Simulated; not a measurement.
The coordinates of a crystal:

```yaml
crystal:
  lattice:
    - [2.94845, 0.00000, 0.00000]
    - [-1.47422, 2.55343, 0.00000]
    - [0.00000, 0.00000, 4.83254]
  atoms:
    - { symbol: Si, position: [0.33333, 0.66667, 0.00453] }
    - { symbol: Si, position: [0.66667, 0.33333, 0.50453] }
    - { symbol: C, position: [0.33333, 0.66667, 0.38047] }
    - { symbol: C, position: [0.66667, 0.33333, 0.88047] }
```

Interpret the file: composition, symmetry and coordination.

Answer. Chemical formula SiC. The structure has P6_3mc (No. 186) symmetry and a primitive hexagonal lattice. The prototype is wurtzite. It has 4 atoms to the cell (2 Si, 2 C). Si is linked to four C in a tetrahedral arrangement at 1.80 to 1.82 Å. C is coordinated by four Si in a tetrahedral arrangement at 1.80 to 1.82 Å. The bonds build a three-dimensional framework.

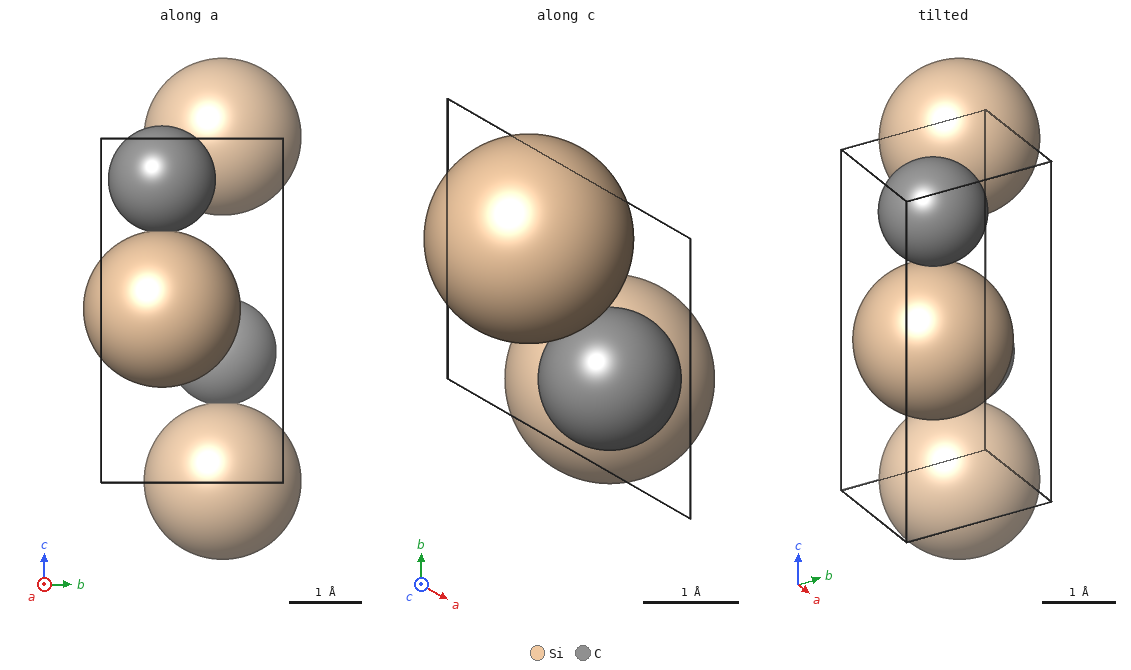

The crystal in a space-filling representation, seen along the a axis, along the c axis and slightly off an axis. The frame is the conventional unit cell; atoms at its boundary are shown with their periodic copies. Colours: silicon light orange, carbon grey.

Provenance: a structure based on an entry of the Crystallography Open Database. It was relaxed at fixed volume with the program, DFT r2SCAN, scalar-relativistic, plane waves, PAW.

At this level of theory the cell isn't at rest (compressed, at 37 GPa), so its distances can differ from those at equilibrium, the more so the softer the solid.

Time and hardware: the r2SCAN fixed-volume relaxation behind this (4 atoms in its input) needed 54 s of wall time on one thread of Intel Xeon at 2.5 GHz (Skylake/Cascade Lake), with a peak memory of 0.47 GiB. The command was `dft run input.yaml --threads 1 --pin off --max-ram 2560MiB --backend cpu --events-out ev --progress --plain --runs-dir out`. The host was shared with other jobs. The program was a development build.
